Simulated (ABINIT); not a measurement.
**Au: phonon calculation (part 2 of 2)**

The same run, continued: Au (2 atoms in the cell); Kohn-Sham DFT of a periodic cell, LDA, PseudoDojo NC SR LDA v0.4.1 standard, no spin polarisation (ABINIT 10.8.3); cutoff 952.4 eV, 10×10×6 k-mesh, cold smearing of 0.2 eV. The structure derives from a Materials Project entry.

Geometry of the input (Å; fractional positions):
```
2.8155  0.0000  0.0000
-0.0130  2.8202  0.0000
-1.1379  -1.1854  4.9240
Au 0.6729  0.6660  0.2741
Au 0.3271  0.3340  0.7259
```

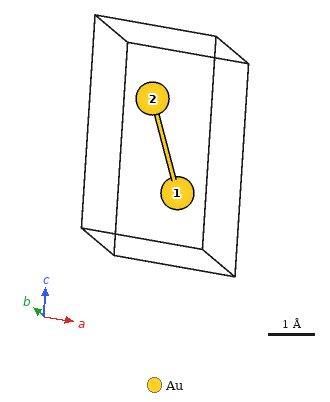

Figure 1. The structure (ball-and-stick view of the cell of the calculation, seen slightly off an axis; atoms are numbered from 1 in the order of the input). An atom can appear more than once, as a periodic image.

Log, continued:
```
 Real(R)+Recip(G) space primitive vectors, cartesian coordinates (Bohr,Bohr^-1):
 R(1)=  5.3205032  0.0000000  0.0000000  G(1)=  0.1879521  0.0008634  0.0436418
 R(2)= -0.0244821  5.3293670  0.0000000  G(2)=  0.0000000  0.1876395  0.0451725
 R(3)= -2.1503036 -2.2401021  9.3050380  G(3)=  0.0000000  0.0000000  0.1074687
 Unit cell volume ucvol=  2.6384356E+02 bohr^3
 Angles (23,13,12)=  1.03141217E+02  1.02662462E+02  9.02632036E+01 degrees
 setup1 : take into account q-point for computing boxcut.

 getcut: wavevector=  0.0000  0.0000  0.0000  ngfft=  30  30  54
         ecut(hartree)=     35.000   => boxcut(ratio)=   2.06788
--------------------------------------------------------------------------------

 ==>  initialize data related to q vector <==

 The list of irreducible perturbations for this q vector is:
    1)    idir= 1    ipert=   1
    2)    idir= 2    ipert=   1
    3)    idir= 3    ipert=   1

================================================================================

 The perturbation idir=   1  ipert=   2 is
 symmetric of a previously calculated perturbation.
 So, its SCF calculation is not needed.

 The perturbation idir=   2  ipert=   2 is
 symmetric of a previously calculated perturbation.
 So, its SCF calculation is not needed.

 The perturbation idir=   3  ipert=   2 is
 symmetric of a previously calculated perturbation.
 So, its SCF calculation is not needed.

--------------------------------------------------------------------------------
 Perturbation wavevector (in red.coord.)   0.000000  0.000000  0.000000
 Perturbation : displacement of atom   1   along direction   1
 The set of symmetries contains only one element for this perturbation.
 symkpt : not enough symmetry to change the number of k points.

--------------------------------------------------------------------------------

--------------------------------------------------------------------------------

 dfpt_looppert : total number of electrons, from k and k+q
  fully or partially occupied states are    3.800000E+01 and    3.800000E+01.
 Initialisation of the first-order wave-functions :
  ireadwf=   0

--- !BeginCycle
iteration_state: {dtset: 2, }
solver: {iscf: 7, nstep: 80, nline: 4, wfoptalg: 0, }
tolerances: {tolvrs: 1.00E-10, }
...

     iter   2DEtotal(Ha)        deltaE(Ha) residm    vres2
-ETOT  1   1.3083885224189     -3.638E+03 3.443E+00 5.858E+02
 ETOT  2  9.24399150592308E-02 -1.216E+00 5.837E-02 6.857E+01
 ETOT  3  5.83678211316965E-02 -3.407E-02 1.598E-03 1.848E-01
 ETOT  4  5.82035360669124E-02 -1.643E-04 1.116E-04 1.698E-02
 ETOT  5  5.82009387946982E-02 -2.597E-06 1.681E-05 1.332E-02
 ETOT  6  5.81971492713365E-02 -3.790E-06 2.068E-06 6.324E-04
 ETOT  7  5.81969552106330E-02 -1.941E-07 4.115E-07 8.791E-06
 ETOT  8  5.81969527895581E-02 -2.421E-09 5.214E-08 8.314E-07
 ETOT  9  5.81969527040656E-02 -8.504E-11 1.014E-08 8.162E-09
 ETOT 10  5.81969526313060E-02 -7.321E-11 1.285E-09 1.568E-09
 ETOT 11  5.81969527204365E-02  8.959E-11 2.481E-10 1.055E-10
 ETOT 12  5.81969525949262E-02 -1.255E-10 3.170E-11 2.228E-12

 At SCF step   12       vres2   =  2.23E-12 < tolvrs=  1.00E-10 =>converged.
================================================================================

 ----iterations are completed or convergence reached----

 Mean square residual over all n,k,spin=   42.881E-16; max=  31.695E-12

 2DEtotal=    0.5819695259E-01 Ha. Also 2DEtotal=    0.158361975540E+01 eV
    (2DErelax=   -3.6397118643E+03 Ha. 2DEnonrelax=    3.6397700613E+03 Ha)
    (  non-var. 2DEtotal :    5.8196717865E-02 Ha)

--------------------------------------------------------------------------------
 Perturbation wavevector (in red.coord.)   0.000000  0.000000  0.000000
 Perturbation : displacement of atom   1   along direction   2
 The set of symmetries contains only one element for this perturbation.
 symkpt : not enough symmetry to change the number of k points.

--------------------------------------------------------------------------------

--------------------------------------------------------------------------------

 dfpt_looppert : total number of electrons, from k and k+q
  fully or partially occupied states are    3.800000E+01 and    3.800000E+01.
 Initialisation of the first-order wave-functions :
  ireadwf=   0

--- !BeginCycle
iteration_state: {dtset: 2, }
solver: {iscf: 7, nstep: 80, nline: 4, wfoptalg: 0, }
tolerances: {tolvrs: 1.00E-10, }
...

     iter   2DEtotal(Ha)        deltaE(Ha) residm    vres2
-ETOT  1   1.3042126033985     -3.652E+03 3.460E+00 5.897E+02
 ETOT  2  8.31142952767436E-02 -1.221E+00 7.045E-02 6.926E+01
 ETOT  3  4.85790724557660E-02 -3.454E-02 1.939E-03 1.829E-01
 ETOT  4  4.84150751155425E-02 -1.640E-04 1.828E-04 2.509E-02
 ETOT  5  4.84133149063268E-02 -1.760E-06 2.037E-05 2.427E-02
 ETOT  6  4.84060968244080E-02 -7.218E-06 3.247E-06 4.406E-04
 ETOT  7  4.84059579904965E-02 -1.388E-07 5.225E-07 1.066E-05
 ETOT  8  4.84059535812662E-02 -4.409E-09 8.524E-08 8.789E-07
 ETOT  9  4.84059531410708E-02 -4.402E-10 1.351E-08 1.754E-07
 ETOT 10  4.84059530169247E-02 -1.241E-10 2.196E-09 6.379E-10
 ETOT 11  4.84059530451191E-02  2.819E-11 3.463E-10 6.628E-11

 At SCF step   11       vres2   =  6.63E-11 < tolvrs=  1.00E-10 =>converged.
================================================================================

 ----iterations are completed or convergence reached----

 Mean square residual over all n,k,spin=   47.391E-15; max=  34.628E-11

 2DEtotal=    0.4840595305E-01 Ha. Also 2DEtotal=    0.131719308492E+01 eV
    (2DErelax=   -3.6535198742E+03 Ha. 2DEnonrelax=    3.6535682801E+03 Ha)
    (  non-var. 2DEtotal :    4.8405364252E-02 Ha)

--------------------------------------------------------------------------------
 Perturbation wavevector (in red.coord.)   0.000000  0.000000  0.000000
 Perturbation : displacement of atom   1   along direction   3
 The set of symmetries contains only one element for this perturbation.
 symkpt : not enough symmetry to change the number of k points.

--------------------------------------------------------------------------------

--------------------------------------------------------------------------------

 dfpt_looppert : total number of electrons, from k and k+q
  fully or partially occupied states are    3.800000E+01 and    3.800000E+01.
 Initialisation of the first-order wave-functions :
  ireadwf=   0

--- !BeginCycle
iteration_state: {dtset: 2, }
solver: {iscf: 7, nstep: 80, nline: 4, wfoptalg: 0, }
tolerances: {tolvrs: 1.00E-10, }
...

     iter   2DEtotal(Ha)        deltaE(Ha) residm    vres2
-ETOT  1   8.7445286017705     -1.368E+04 1.179E+01 2.993E+03
 ETOT  2   4.7406319689530     -4.004E+00 6.057E-02 6.872E+02
 ETOT  3   4.5636907579542     -1.769E-01 1.378E-03 2.799E+00
 ETOT  4   4.5624776937952     -1.213E-03 1.094E-04 1.245E+00
 ETOT  5   4.5620782970332     -3.994E-04 1.559E-05 1.035E-01
 ETOT  6   4.5620530145266     -2.528E-05 9.982E-07 2.006E-02
 ETOT  7   4.5620473392996     -5.675E-06 2.206E-07 6.360E-04
 ETOT  8   4.5620471712214     -1.681E-07 1.865E-08 3.609E-05
 ETOT  9   4.5620471614134     -9.808E-09 4.130E-09 4.750E-07
 ETOT 10   4.5620471612006     -2.128E-10 3.774E-10 9.883E-09
 ETOT 11   4.5620471613315      1.310E-10 8.086E-11 3.628E-10
 ETOT 12   4.5620471611187     -2.128E-10 7.568E-12 1.877E-11

 At SCF step   12       vres2   =  1.88E-11 < tolvrs=  1.00E-10 =>converged.
================================================================================

 ----iterations are completed or convergence reached----

 Mean square residual over all n,k,spin=   13.702E-16; max=  75.681E-13

 2DEtotal=    0.4562047161E+01 Ha. Also 2DEtotal=    0.124139627374E+03 eV
    (2DErelax=   -1.3679247890E+04 Ha. 2DEnonrelax=    1.3683809937E+04 Ha)
    (  non-var. 2DEtotal :    4.5620452610E+00 Ha)

================================================================================

 ---- first-order wavefunction calculations are completed ----

 ==> Compute Derivative Database <==

  Dynamical matrix, in cartesian coordinates,
   if specified in the inputs, asr has been imposed
     j1       j2             matrix element
  dir pert dir pert     real part    imaginary part

   1    1   1    1         0.0020571067        -0.0000000000
   1    1   2    1         0.0009932036        -0.0000000000
   1    1   3    1         0.0079596781        -0.0000000000
   1    1   1    2        -0.0020571067         0.0000000000
   1    1   2    2        -0.0009932036         0.0000000000
   1    1   3    2        -0.0079596781         0.0000000000

   2    1   1    1         0.0009932036        -0.0000000000
   2    1   2    1         0.0017161818        -0.0000000000
   2    1   3    1         0.0064700596         0.0000000000
   2    1   1    2        -0.0009932036         0.0000000000
   2    1   2    2        -0.0017161818         0.0000000000
   2    1   3    2        -0.0064700596        -0.0000000000

   3    1   1    1         0.0079596781        -0.0000000000
   3    1   2    1         0.0064700596         0.0000000000
   3    1   3    1         0.0591645251         0.0000000000
   3    1   1    2        -0.0079596781         0.0000000000
   3    1   2    2        -0.0064700596        -0.0000000000
   3    1   3    2        -0.0591645251        -0.0000000000

   1    2   1    1        -0.0020571067        -0.0000000000
   1    2   2    1        -0.0009932036        -0.0000000000
   1    2   3    1        -0.0079596781        -0.0000000000
   1    2   1    2         0.0020571067         0.0000000000
   1    2   2    2         0.0009932036         0.0000000000
   1    2   3    2         0.0079596781         0.0000000000

   2    2   1    1        -0.0009932036        -0.0000000000
   2    2   2    1        -0.0017161818        -0.0000000000
   2    2   3    1        -0.0064700596         0.0000000000
   2    2   1    2         0.0009932036         0.0000000000
   2    2   2    2         0.0017161818         0.0000000000
   2    2   3    2         0.0064700596        -0.0000000000

   3    2   1    1        -0.0079596781        -0.0000000000
   3    2   2    1        -0.0064700596         0.0000000000
   3    2   3    1        -0.0591645251         0.0000000000
   3    2   1    2         0.0079596781         0.0000000000
   3    2   2    2         0.0064700596        -0.0000000000
   3    2   3    2         0.0591645251        -0.0000000000

  Phonon wavevector (reduced coordinates) :  0.00000  0.00000  0.00000
 Phonon energies in Hartree :
   0.000000E+00  0.000000E+00  0.000000E+00  6.975531E-05  7.785707E-05
   5.827985E-04
 Phonon frequencies in cm-1    :
   0.000000E+00  0.000000E+00  0.000000E+00  1.530952E+01  1.708765E+01
   1.279095E+02

== END DATASET(S) ==============================================================
================================================================================

 -outvars: echo values of variables after computation  --------
            acell      1.8897261259E+00  1.8897261259E+00  1.8897261259E+00 Bohr
           etotal1    -2.9509260827E+02
           etotal2     4.5620471611E+00
            fcart1     3.1295375378E-04  2.7613604577E-04  2.9973338893E-03
                      -3.1295375378E-04 -2.7613604577E-04 -2.9973338893E-03
            fcart2     0.0000000000E+00  0.0000000000E+00  0.0000000000E+00
                       0.0000000000E+00  0.0000000000E+00  0.0000000000E+00
            rprim      2.8154890579E+00  0.0000000000E+00  0.0000000000E+00
                      -1.2955346900E-02  2.8201795887E+00  0.0000000000E+00
                      -1.1378916452E+00 -1.1854109603E+00  4.9240140333E+00
           strten1     4.4019176224E-04  4.4694423864E-04  3.7388951257E-04
                      -5.8904682580E-06 -9.6974371747E-06 -8.0485871492E-06
           strten2     0.0000000000E+00  0.0000000000E+00  0.0000000000E+00
                       0.0000000000E+00  0.0000000000E+00  0.0000000000E+00
           xangst      1.5739629349E+00  1.5532646385E+00  1.3494506659E+00
                       9.0679130881E-02  8.1503989875E-02  3.5745633674E+00
             xred      6.7286200000E-01  6.6596200000E-01  2.7405500000E-01
                       3.2713800000E-01  3.3403800000E-01  7.2594500000E-01
 Calculation completed.
```

File anaddb.abo:
```
.Version 10.8.3 of ANADDB
================================================================================

 -outvars_anaddb: echo values of input variables ----------------------

 Miscellaneous information :
       eivec         1
         asr         1
      chneut         0
 First list of wavevector (reduced coord.) :
       nph1l         1
       qph1l
                     0.00000000E+00  0.00000000E+00  0.00000000E+00    1.000E+00

================================================================================

 read the DDB information and perform some checks

  ==== Info on the Cryst% object ====
 Real(R)+Recip(G) space primitive vectors, cartesian coordinates (Bohr,Bohr^-1):
 R(1)=  5.3205032  0.0000000  0.0000000  G(1)=  0.1879521  0.0008634  0.0436418
 R(2)= -0.0244821  5.3293670  0.0000000  G(2)=  0.0000000  0.1876395  0.0451725
 R(3)= -2.1503036 -2.2401021  9.3050380  G(3)=  0.0000000  0.0000000  0.1074687
 Unit cell volume ucvol=  2.6384356E+02 bohr^3
 Angles (23,13,12)=  1.03141217E+02  1.02662462E+02  9.02632036E+01 degrees
 Time-reversal symmetry is present
 Reduced atomic positions [iatom, xred, symbol]:
    1)    0.6728620  0.6659620  0.2740550  Au
    2)    0.3271380  0.3340380  0.7259450  Au

 DDB file with 3 blocks has been read.

================================================================================

 Treat the first list of vectors

  Phonon wavevector (reduced coordinates) :  0.00000  0.00000  0.00000
 Phonon energies in Hartree :
   0.000000E+00  0.000000E+00  0.000000E+00  6.975531E-05  7.785707E-05
   5.827985E-04
 Phonon frequencies in cm-1    :
   0.000000E+00  0.000000E+00  0.000000E+00  1.530952E+01  1.708765E+01
   1.279095E+02

 Eigendisplacements
 (will be given, for each mode : in cartesian coordinates
   for each atom the real part of the displacement vector,
   then the imaginary part of the displacement vector - absolute values smaller than 1.0d-7 are set to zero)
  Mode number    1   Energy    0.000000E+00
 Attention : low frequency mode.
   (Could be unstable or acoustic mode)
   1  0.00000000E+00  0.00000000E+00 -1.18007259E-03
      0.00000000E+00  0.00000000E+00  0.00000000E+00
   2  0.00000000E+00  0.00000000E+00 -1.18007259E-03
      0.00000000E+00  0.00000000E+00  0.00000000E+00
  Mode number    2   Energy    0.000000E+00
 Attention : low frequency mode.
   (Could be unstable or acoustic mode)
   1  0.00000000E+00  1.18007259E-03  0.00000000E+00
      0.00000000E+00  0.00000000E+00  0.00000000E+00
   2  0.00000000E+00  1.18007259E-03  0.00000000E+00
      0.00000000E+00  0.00000000E+00  0.00000000E+00
  Mode number    3   Energy    0.000000E+00
 Attention : low frequency mode.
   (Could be unstable or acoustic mode)
   1  1.18007259E-03  0.00000000E+00  0.00000000E+00
      0.00000000E+00  0.00000000E+00  0.00000000E+00
   2  1.18007259E-03  0.00000000E+00  0.00000000E+00
      0.00000000E+00  0.00000000E+00  0.00000000E+00
  Mode number    4   Energy    6.975531E-05
   1  8.84996156E-04 -7.79857422E-04 -3.42859212E-05
      0.00000000E+00  0.00000000E+00  0.00000000E+00
   2 -8.84996156E-04  7.79857422E-04  3.42859212E-05
      0.00000000E+00  0.00000000E+00  0.00000000E+00
  Mode number    5   Energy    7.785707E-05
   1  7.64209334E-04  8.76134431E-04 -2.02345919E-04
      0.00000000E+00  0.00000000E+00  0.00000000E+00
   2 -7.64209334E-04 -8.76134431E-04  2.02345919E-04
      0.00000000E+00  0.00000000E+00  0.00000000E+00
  Mode number    6   Energy    5.827985E-04
   1  1.59176685E-04  1.29546047E-04  1.16208946E-03
      0.00000000E+00  0.00000000E+00  0.00000000E+00
   2 -1.59176685E-04 -1.29546047E-04 -1.16208946E-03
      0.00000000E+00  0.00000000E+00  0.00000000E+00

 Analysis of degeneracies and characters (maximum tolerance=1.00E-06 a.u.)
 For each vibration mode, or group of modes if degenerate,
 the characters are given for each symmetry operation (see the list in the log file).
 Symmetry characters of vibration mode #   1
       degenerate with vibration modes #   2 to    3
  3.0 -3.0
 Symmetry characters of vibration mode #   4
  1.0  1.0
 Symmetry characters of vibration mode #   5
  1.0  1.0
 Symmetry characters of vibration mode #   6
  1.0  1.0

================================================================================

 anaddb : the run completed successfully.
```

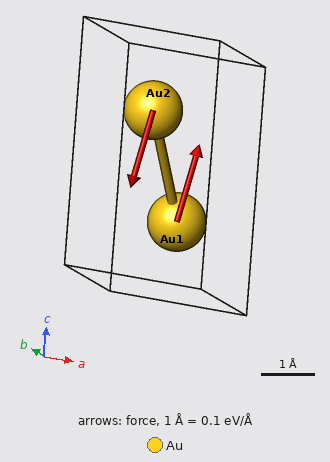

Figure 2. Forces on the atoms as red arrows (ball-and-stick view of the cell of the calculation, seen slightly off an axis; atoms are numbered from 1 in the order of the input). The largest act on Au1, Au2 (0.16 eV/Å). The geometry is not a stationary point of this energy.

Key numbers:

```csv
quantity,value
outcome,converged
space group (tolerance 0.01 Å),P-1 (2)
electrons treated,38
free energy,−8029.8789 eV
Fermi energy,9.886 eV
gap on the k-point mesh,none (metallic)
pressure,−12.37 GPa
largest force (length of the vector),0.156 eV/Å
hardware,"4 threads of Arm Neoverse V1, 24 GiB of memory available, shared host"
wall time,13 min (CPU time 52 min)
peak memory,1.3 GiB
```

Remarks:

Points of doubt noted for this run: atoms not at rest. Spin–orbit coupling is left out, which matters for Au. The cell is under a tension of 12.4 GPa at this level, so it is not at its volume of zero pressure.
